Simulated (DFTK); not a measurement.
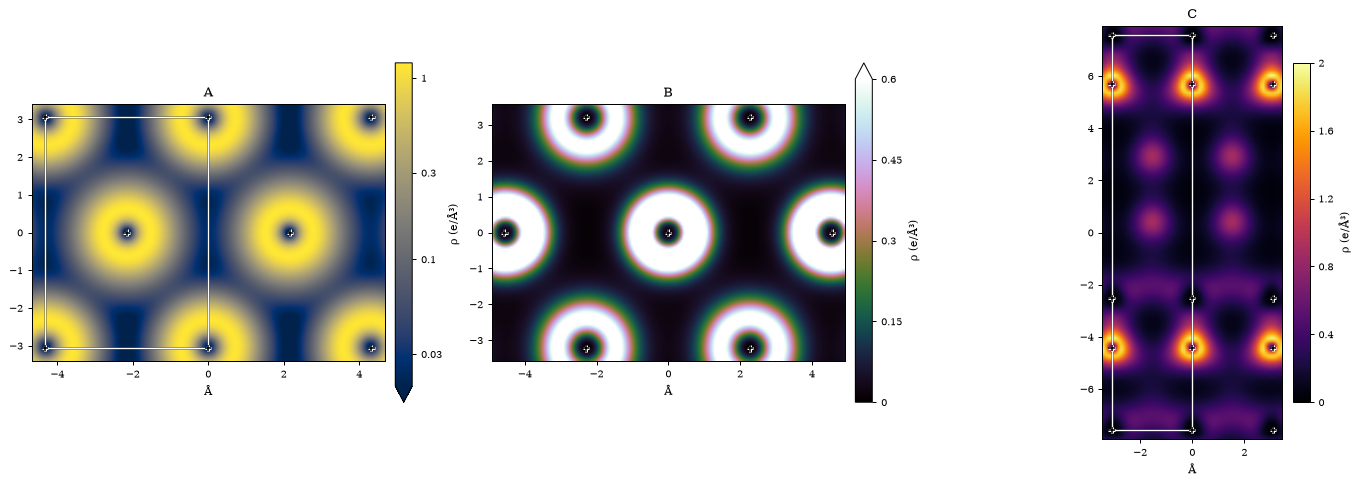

The valence pseudo-density of 3 systems, each on a plane through atoms (crosses mark nuclei in the plane).

Computed with Kohn-Sham DFT of a periodic cell, PBE, dojo.nc.sr.PBE.v0_4_1.standard.upf (DFTK 0.8.2).

System 1: CsI, the (011) plane of the conventional cell. Space group Pm-3m.

System 2: CsBr, the (11̄0) plane of the conventional cell. Space group Pm-3m; a cell that goes back to a database of computed crystals (as listed there, or changed since), not necessarily the ambient phase.

System 3: SiC, the (100) plane of the conventional cell. Space group P6₃mc.

```
Si C
1.0
     3.09500    0.00000    0.00000
    -1.54750    2.68035    0.00000
     0.00000    0.00000   15.17000
Si C
6 6
Direct
  0.66667 0.33333 0.45830
  0.33333 0.66667 0.95830
  0.66667 0.33333 0.79170
  0.33333 0.66667 0.29170
  0.00000 0.00000 0.62500
  0.00000 0.00000 0.12500
  0.66667 0.33333 0.33330
  0.33333 0.66667 0.83330
  0.66667 0.33333 0.66670
  0.33333 0.66667 0.16670
  0.00000 0.00000 0.50000
  0.00000 0.00000 0.00000
```

Question: Which map belongs to which system?

Answer: Panel A is system 2, CsBr: the plane holds Cs and Br. Cs–Br (3.75 Å): the density is about 0.06 e/Å³ at the midpoint. Panel B is system 1, CsI: the plane holds Cs and I. Cs–I (3.95 Å): ρ at the midpoint is about 0.06 e/Å³. Panel C is system 3, SiC: the plane holds Si and C. Si–C (1.90 Å): ρ is about 0.85 e/Å³ halfway.

Time and hardware: 3 timed runs behind this (PBE single point; inputs of 2 to 12 atoms) needed 2.4 to 13 min of wall time each, on one thread of Intel Xeon Platinum 8259CL (Skylake/Cascade Lake) or Intel Xeon Platinum 8375C (Ice Lake). Launch command: `julia --threads=1 run.jl`. The hosts were shared with other jobs.
